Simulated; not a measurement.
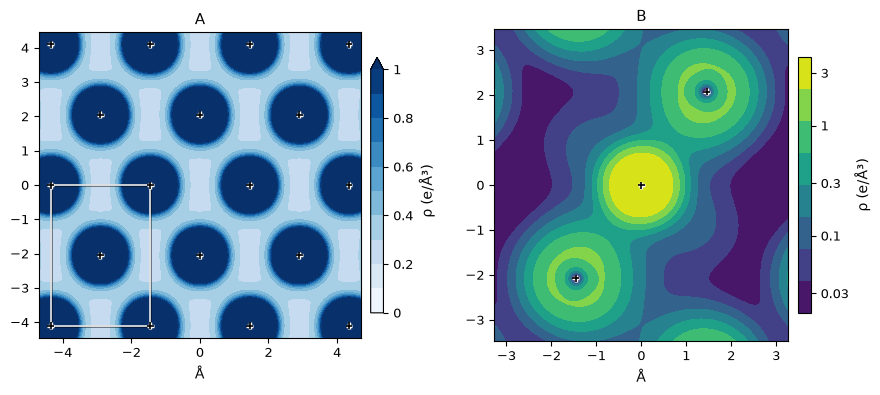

The valence pseudo-density of 2 systems, each on a plane through atoms (crosses mark nuclei in the plane).

All numbers below come from DFT PBEsol, scalar-relativistic, plane waves, PAW.

System 1: V, the (101) plane of the conventional cell. Space group Im-3m; changed on purpose from its base cell (volume × 0.94); computed pressure about 14 GPa in this cell; computed without spin polarisation.

```
V
1.0
     2.89845    0.00000    0.00000
     0.00000    2.89845    0.00000
     0.00000    0.00000    2.89845
V
2
Direct
  0.00000 0.00000 0.00000
  0.50000 0.50000 0.50000
```

System 2: ZrS₂, the (110) plane of the conventional cell. Space group P-1; changed on purpose from its base cell (strain -0.0200 x Voigt [0, 0, 0, 0, 0, 1], atoms carried along).

**Which map belongs to which system?**

Panel A is system 1, V: the plane holds V. V–V (2.51 Å): ρ at the midpoint is about 0.34 e/Å³. Panel B is system 2, ZrS₂: the plane holds Zr and S. Zr–S (2.54 Å): ρ is about 0.46 e/Å³ halfway.

Cost: of two timed runs behind this (PBEsol single point), the shorter took 1.4 s of wall time and the longer 54 s, on one thread of Intel Xeon at 2.5 GHz (Skylake/Cascade Lake) or virtual AMD Turin (Zen 5). The hosts were shared, and the program was a development build.
